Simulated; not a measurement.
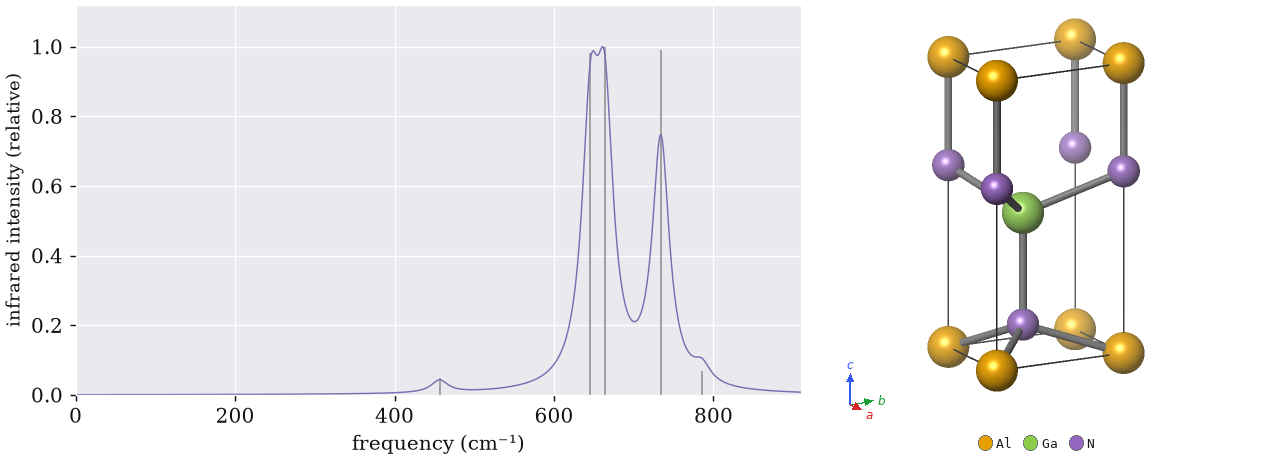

Calculation: infrared-active and silent optical phonons at the zone centre of an insulator with atoms at rest in the given cell, intensity summed over the level, zero macroscopic field, imaginary frequencies are negative; PAW. Level: PBEsol, no spin polarisation.

```json
{"setting": "wave cutoff", "value": "420 eV"}
{"setting": "k mesh", "value": "12×12×6"}
{"setting": "occupations", "value": "fixed"}
{"setting": "pressure", "value": "22 GPa"}
```

The given structure:
```cif
data_structure
_symmetry_space_group_name_H-M 'P 1'
_symmetry_Int_Tables_number 1
_cell_length_a 3.0526
_cell_length_b 3.0526
_cell_length_c 4.9342
_cell_angle_alpha 90.000
_cell_angle_beta 90.000
_cell_angle_gamma 120.000
_cell_volume 39.82
loop_
_atom_site_label
_atom_site_type_symbol
_atom_site_fract_x
_atom_site_fract_y
_atom_site_fract_z
_atom_site_occupancy
Al1 Al 0.00000 0.00000 0.00019 1
Ga1 Ga 0.66667 0.33333 0.49697 1
N1 N 0.66667 0.33333 0.11197 1
N2 N 0.00000 0.00000 0.62727 1
```

Figure. Infrared spectrum of the zone-centre phonons for AlGaN₂, space group P3m1 (No. 156). Lines are broadened by Lorentzians of 26 cm⁻¹ full width; the spectrum is scaled to its strongest line. These are zero-field (TO) frequencies; inactive modes don't show. The conventional cell is drawn beside the plot.

The strongest infrared line is at 663.7 cm⁻¹, followed by 733.9 (99 % of it), 645.7 (98 % of it) and 785.6 (7 % of it).

Time and hardware: the PBEsol phonon run behind this took 2.6 min on one thread of Intel Xeon 6975P-C (Granite Rapids), with a peak memory of 1.4 GiB. The command was `dft run input.yaml --threads 1 --pin off --max-ram 3072MiB --backend cpu --events-out ev --progress --plain --runs-dir out`. The host was shared, and the program was a development build.
